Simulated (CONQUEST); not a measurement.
# A series of single points on YSb

System: YSb (Fm-3m, 4 atoms in the cell).
Method: Kohn-Sham DFT of a periodic cell, PBEsol, PseudoDojo NC PBEsol, no spin polarisation (CONQUEST 1.3).

The 7 runs differ only in the geometry, by an even scaling of the cell at fixed fractional positions. The structure derives from an entry of the Crystallography Open Database.

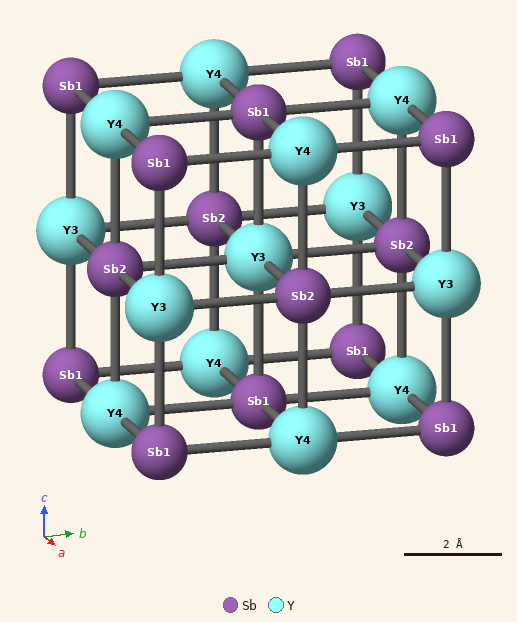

Figure 1. The structure of run 4 (ball-and-stick view of the cell 2 times as large as that of the calculation, set on its symmetry axes, seen slightly off an axis; atoms are numbered from 1 in the order of the input). An atom can appear more than once, as a periodic image.

## Input of run 4
```
IO.Title YSb
IO.Coordinates coords.dat
IO.FractionalAtomicCoords T
IO.Iprint 2
IO.Iprint_init 1
General.NumberOfSpecies 2
General.PseudopotentialType hamann
AtomMove.TypeOfRun static
AtomMove.FullStress T
Grid.PointsAlongX 48
Grid.PointsAlongY 48
Grid.PointsAlongZ 60
DM.SolutionMethod diagon
Diag.MPMesh T
Diag.GammaCentred T
Diag.MPMeshX 6
Diag.MPMeshY 6
Diag.MPMeshZ 5
Diag.kT 0.00183747
minE.SCTolerance 1e-6
SC.MaxIters 100
IO.AtomChargeOutput T
%block ChemicalSpeciesLabel
1 121.750 Sb
2 88.910 Y
%endblock
```

Command:
```bash
OMP_NUM_THREADS=1 Conquest
```

Lattice vectors (Å) and fractional positions of run 4:
```
   4.376991    0.000000    0.000000
   0.000000    4.376991    0.000000
   0.000000    0.000000    6.190000
Sb  0.000000  0.000000  0.000000
Sb  0.500000  0.500000  0.500000
Y   0.000000  0.000000  0.500000
Y   0.500000  0.500000  0.000000
```

Run 6 has the same physical settings and fractional positions; its lattice vectors (Å) are:
```
   4.434590    0.000000    0.000000
   0.000000    4.434590    0.000000
   0.000000    0.000000    6.271457
```

## Results, with one run withheld

| run | volume per atom (Å³) | free energy per atom, from the lowest run given (meV) | pressure (GPa) |
| --- | --- | --- | --- |
| 1 | 27.868 | 3.50 | 1.77 |
| 2 | 28.461 | 0.00 | 0.25 |
| 3 | 29.054 | 1.66 | −1.09 |
| 4 | 29.647 | 7.70 | −2.10 |
| 5 | 30.240 | 18.19 | −3.42 |
| 6 | 30.833 | ? | ? |
| 7 | 31.426 | 50.35 | −5.16 |

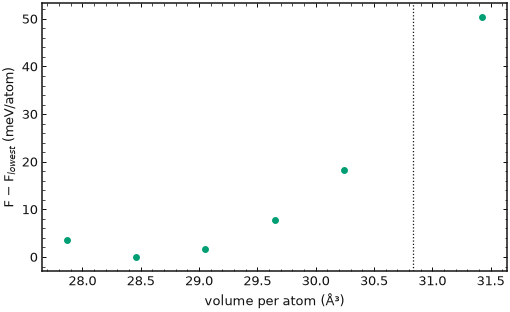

Figure 2. Free energy per atom of the runs given; the dotted line marks run 6.

What should run 6 give?

A cubic polynomial in V^(−2/3) (the Birch–Murnaghan form), fitted to the 6 runs given, misses them by at most 0.07 meV per atom. With x = V^(−2/3) − 0.10495 Å⁻², it reads F = 4.7909 − 4707.4 x + 1.1564e+06 x² − 4.9464e+06 x³ (meV per atom). At run 6 it gives 32.47 meV per atom, and the run itself gives 32.66. The slope of the fit gives a pressure −dF/dV of −4.36 GPa there, and the run prints −4.41 GPa. The two needn't agree exactly: the fit is approximate, and the printed stress carries an error of its own. The fit has its minimum at 28.566 Å³ per atom, where V d²F/dV² gives 64.3 GPa: the bulk modulus at this level, since symmetry fixes the shape and the positions.

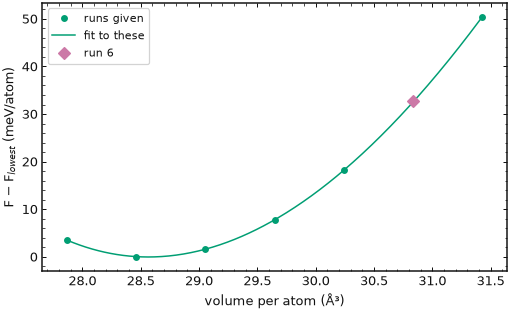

Figure 3. The fit and the withheld run.

## Some lines of the output (run 6)
```
[...]
          DFT Total Energy                 :      -263.265507672951344 Ha
          Free Energy (E-TS)               :      -263.266978238056026 Ha
          DFT Total Energy                 :      -263.266689354411938 Ha
          Free Energy (E-TS)               :      -263.266962020037681 Ha
          DFT Total Energy                 :      -263.266789433111228 Ha
          Free Energy (E-TS)               :      -263.266961733642290 Ha
          DFT Total Energy                 :      -263.266795368262081 Ha
          Free Energy (E-TS)               :      -263.266961442917250 Ha
          DFT Total Energy                 :      -263.266795261333982 Ha
          Free Energy (E-TS)               :      -263.266961961487027 Ha
          DFT Total Energy                 :      -263.266795975244122 Ha
      | Free Energy as E-TS      =      -263.266961961487027 Ha
      |* DFT total energy        =      -263.266795975244122 Ha
    force: Average pressure:     -4.41421536 GPa
```

Notes: With a small basis of atomic orbitals these values can differ much from converged plane-wave results.

Cost: 7 timed runs behind this (PBEsol equation of state) took 85 to 98 s of wall time each (median 91 s), on one thread of Intel Xeon Platinum 8488C (Sapphire Rapids). The hosts were shared with other jobs.
